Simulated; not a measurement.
Structure data:

```xyz
3
Lattice="4.0710 0.0000 0.0000 -2.0355 3.5256 0.0000 0.0000 0.0000 6.0801" Properties=species:S:1:pos:R:3 pbc="T T T"
Sn    0.0000    0.0000    0.0000
Se    2.0355    1.1752    4.5821
Se    0.0000    2.3504    1.4980
```

### What does this file describe?

Composition: SnSe2. The atoms follow space group P-3m1 (No. 164); the Bravais lattice is primitive hexagonal. Among the common structure types it is cadmium iodide (CdI₂, 1T) type. It has 3 atoms to the cell (1 Sn, 2 Se). Sn is surrounded by six Se in an octahedral arrangement at 2.79 Å. The neighbours of Se are three Sn in a trigonal pyramidal arrangement at 2.79 Å. The contacts within bonding distance build SnSe2 layers parallel to (001).

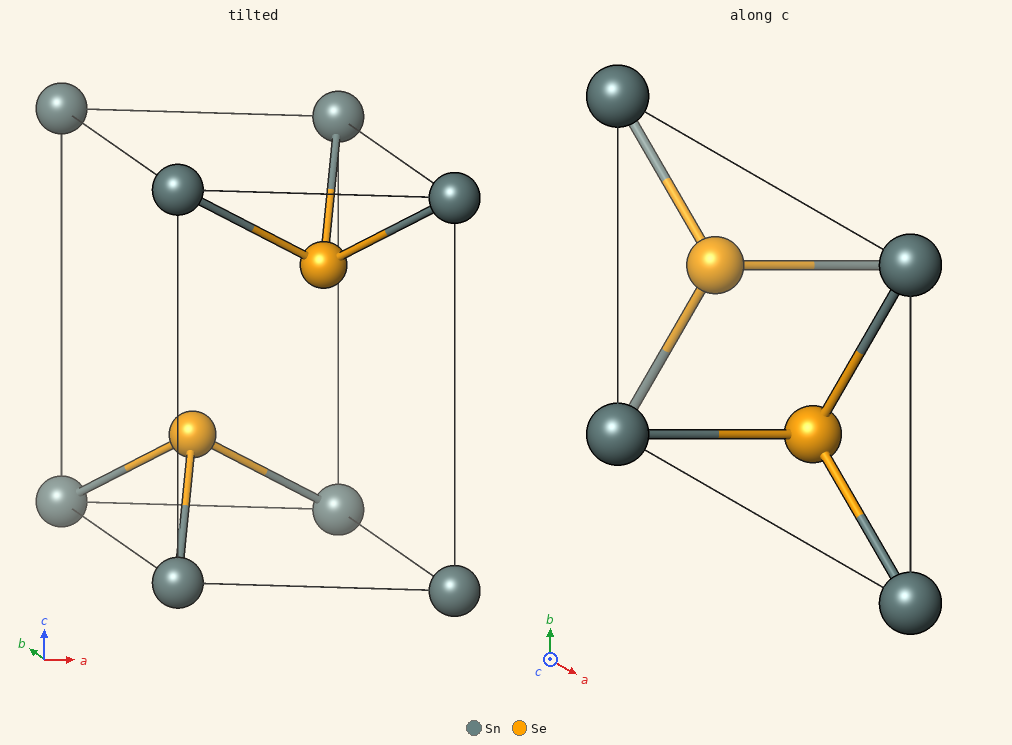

Ball-and-stick drawing of the structure, looking slightly off an axis and along the c axis. The edges of the conventional unit cell are marked.

The structure comes from a structure listed in the Materials Project. Later steps of the study changed the cell or its atoms. It was run through an electronic-structure code as a DFT input.

Timing: the run behind this (3 atoms in its input, 2 SCF iterations) took 31 s (wall time) on one thread of Arm Neoverse V2, with a peak memory of 0.61 GiB. Command: `dft run input.yaml --threads 1 --pin off --max-ram 2560MiB --backend cpu --events-out ev --progress --plain --runs-dir out`. The host was shared, and the program was a development build.
